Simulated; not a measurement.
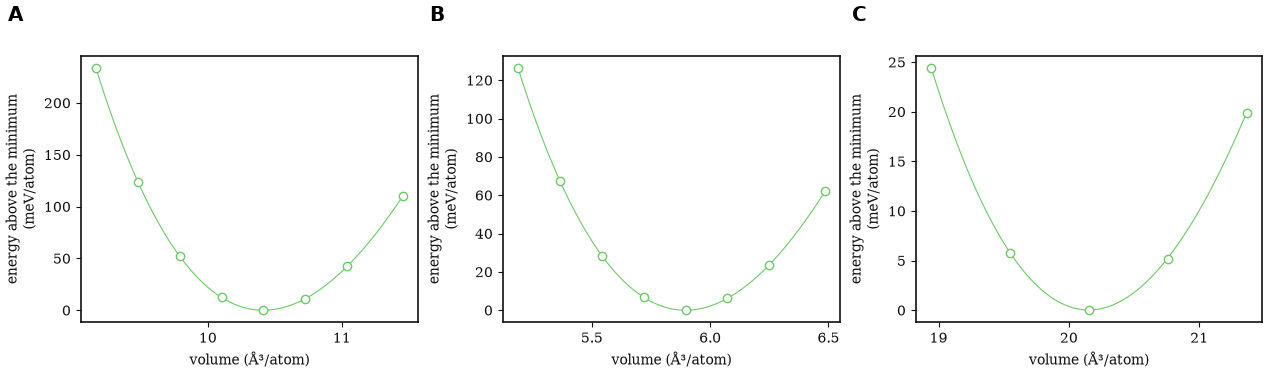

Each panel shows the energy above the minimum against volume for one of these solids: BN, P6_3mc (No. 186); Si, P6_3/mmc (No. 194); WC, P-6m2 (No. 187).

Computed with an electronic-structure code: third-order Birch-Murnaghan fit to density functional energies at scaled volumes of the given relaxed cell, shape and atoms relaxed at each volume (as far as symmetry leaves them free); energies count from the fitted minimum; plane waves with PAW datasets, Γ-centred k mesh. Level: r2SCAN, no spin polarisation.

Which panel belongs to which solid?

Answer. A is WC (energy above the minimum from 0.0 meV/atom to 233.6 meV/atom, V0 10.41 Å³/atom, B0 400 GPa); B is BN (energy above the minimum from 0.0 meV/atom to 126.2 meV/atom, V0 5.896 Å³/atom, B0 391 GPa); C is Si (energy above the minimum from 0.0 meV/atom to 24.4 meV/atom, V0 20.15 Å³/atom, B0 96.8 GPa).

For BN, limits of the calculation: far from the equilibrium volume.

For Si, limits of the calculation: a crossing between the sampled k points may be missed.

For WC, limits of the calculation: far from the equilibrium volume.

Wall times with 2 to 8 atoms in the input, where recorded: r2SCAN fixed-volume relaxation (18 runs), 8.2 to 57 s each; r2SCAN cell relaxation (3 runs), 15 to 59 s each. They ran on 1 to 2 threads of various Intel Xeon processors. Each time covers all that its run computed. The hosts were shared, so the times are rough. The program was a development build.
